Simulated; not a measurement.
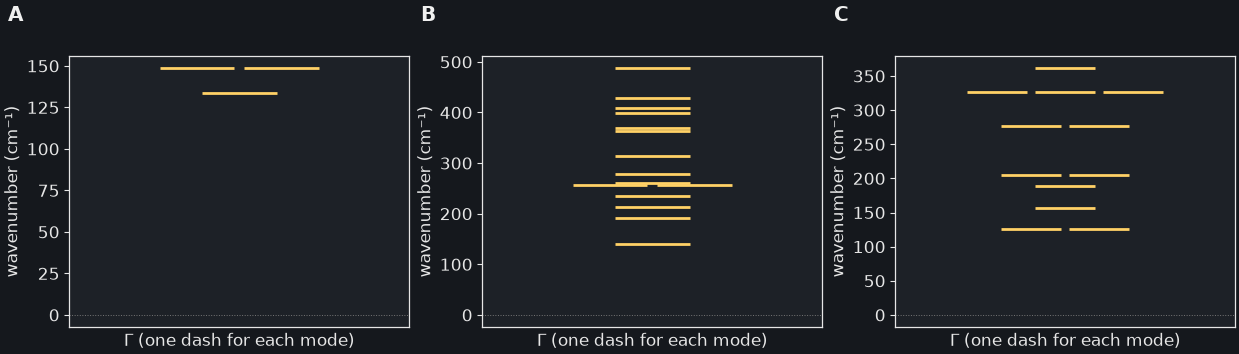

Each panel shows the zone-centre optical phonon frequencies (the three acoustic modes are left out) for one of these solids: Al₂Ru, Fddd (No. 70), 13.1 Å³/atom; Al₃Cu₂, P-3m1 (No. 164), 14.1 Å³/atom; NbRu, P4/mmm (No. 123), 15.5 Å³/atom.

Computed with an electronic-structure code: harmonic phonon frequencies at the zone centre with atoms at rest in the given cell, without the long-range term of polar modes, the three translations left out, imaginary frequencies are negative; plane waves with PAW datasets, Γ-centred k mesh. Level: LDA, no spin polarisation.

**Match the panels to the solids.**

A is NbRu (modes from 133.9 to 148.8 cm⁻¹); B is Al₂Ru (modes from 140.7 to 488.1 cm⁻¹); C is Al₃Cu₂ (modes from 126.5 to 361.9 cm⁻¹).

For Al₂Ru, limits of the calculation: a crossing between the sampled k points may be missed.

For Al₃Cu₂, limits of the calculation: metal sensitive to the k mesh.

For NbRu, limits of the calculation: metal sensitive to the k mesh.

Run times: 3 timed runs behind this (LDA phonon) needed 1.9 to 5 min of wall time each, on 1 to 2 threads of Arm Neoverse V1 or virtual AMD Turin (Zen 5). The hosts were shared with other jobs. The program was a development build.
